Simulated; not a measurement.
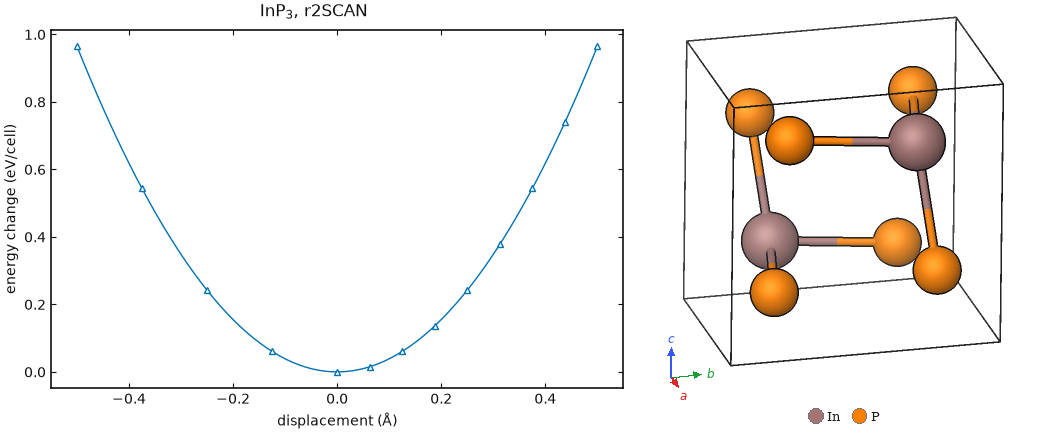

The plot gives the computed energy change against displacement for InP₃, space group R-3m (No. 166). The cell is drawn beside the plot.

The given structure:
```xyz
8
Lattice="3.7415 2.1602 3.3693 -3.7415 2.1602 3.3693 0.0000 -4.3203 3.3693" Properties=species:S:1:pos:R:3 pbc="T T T"
In    0.0000    0.0000    2.7316
In    0.0000    0.0000    7.3761
P     2.0713   -1.1958    6.2037
P     0.0000    2.3917    6.2037
P    -2.0713   -1.1958    6.2037
P    -2.0713    1.1958    3.9040
P     2.0713    1.1958    3.9040
P     0.0000   -2.3917    3.9040
```

How it was computed, with an electronic-structure code: all atoms of one element of a crystal moved along a line, all else fixed, by plane-wave density functional theory with PAW datasets, free energies less that of the undisturbed cell; scalar-relativistic. Level: r2SCAN, no spin polarisation.

```
       setting                              value
   wave cutoff                             500 eV
        k mesh                              6×6×6
   occupations                           Gaussian
smearing width                            0.15 eV
       k shift             (0, 0, 0) (mesh steps)
         start                            relaxed
 moved element                                 In
     direction  (0, 0, 1) (Cartesian unit vector)
```

The points at displacement −0.375, −0.125, 0.25 and 0.5 follow from computed ones by symmetry.

Q: Does the undistorted structure sit at the bottom of the curve?

A: Yes: the energy rises on both sides of the starting structure, which is therefore a minimum along this path.

Q: What does the calculation give for the harmonic force constant k (E = k x²/2 near the start)?

A: 7.76 eV/Å².

Cost: 9 of the runs behind this (r2SCAN single point; inputs of 8 atoms) needed 10 to 18 s of wall time each (median 15 s), on 2 threads of virtual AMD Turin (Zen 5). Launch command: `dft run input.yaml --threads 2 --pin off --max-ram 5120MiB --backend cpu --events-out ev --progress --plain --runs-dir out`. The hosts were shared, and the program was a development build.
